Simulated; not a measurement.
System: AlGaN₂, space group P-4m2 (No. 115).

Structure:
```
Al Ga N
1.0
     3.16830    0.00000    0.00000
     0.00000    3.16830    0.00000
     0.00000    0.00000    4.46310
Al Ga N
1 1 2
Direct
  0.50000 0.50000 0.50000
  0.00000 0.00000 0.00000
  0.50000 0.00000 0.73830
  0.00000 0.50000 0.26170
```

How it was computed, with an electronic-structure code: volume, enthalpy and cell of a crystal along a series of hydrostatic pressures at zero temperature, keeping its symmetry; changes are against the given cell; the k mesh follows the cell and the gap; plane waves with PAW datasets, Γ-centred k mesh. Level: PBE, no spin polarisation.

- wave cutoff: 420 eV
- occupations: Gaussian
- k mesh at zero pressure: 8×8×6
- smearing width at zero pressure: 0.02 eV

The change of b equals the change of a.

Predict the volume change, band gap and change of a against applied pressure. The applied pressure takes the values −2, 0, 2, 5, 10, 20, 40 GPa.

The volume change falls from 1.15 % at applied pressure −2 GPa to −14.64 % at 40 GPa. The band gap stays open and runs from 2.564 eV at applied pressure −2 GPa to 3.387 eV at 40 GPa. The change of a falls from 0.37 % at applied pressure −2 GPa to −4.98 % at 40 GPa.

| applied pressure (GPa) | volume change (%) | band gap (eV) | change of a (%) |
| --- | --- | --- | --- |
| −2 | 1.15 | 2.564 | 0.37 |
| 0 | 0.00 | 2.645 | 0.00 |
| 2 | −1.09 | 2.724 | −0.36 |
| 5 | −2.57 | 2.835 | −0.85 |
| 10 | −4.84 | 3.008 | −1.61 |
| 20 | −8.67 | 3.315 | −2.91 |
| 40 | −14.64 | 3.387 | −4.98 |

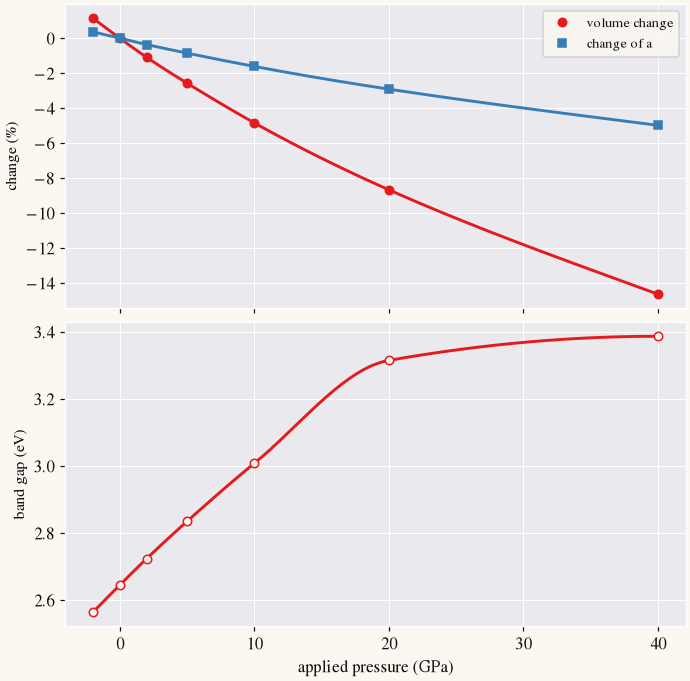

Time and hardware: 7 timed runs behind this (inputs of 4 atoms) needed 16 to 32 s of wall time each (median 21 s), on one thread of Arm Neoverse V1 or Arm Neoverse V2. Of these: PBE cell relaxation, 29 s. Launch command: `dft run input.yaml --threads 1 --pin off --max-ram 2560MiB --backend cpu --events-out ev --progress --plain --runs-dir out`. The hosts were shared with other jobs. The program was a development build.
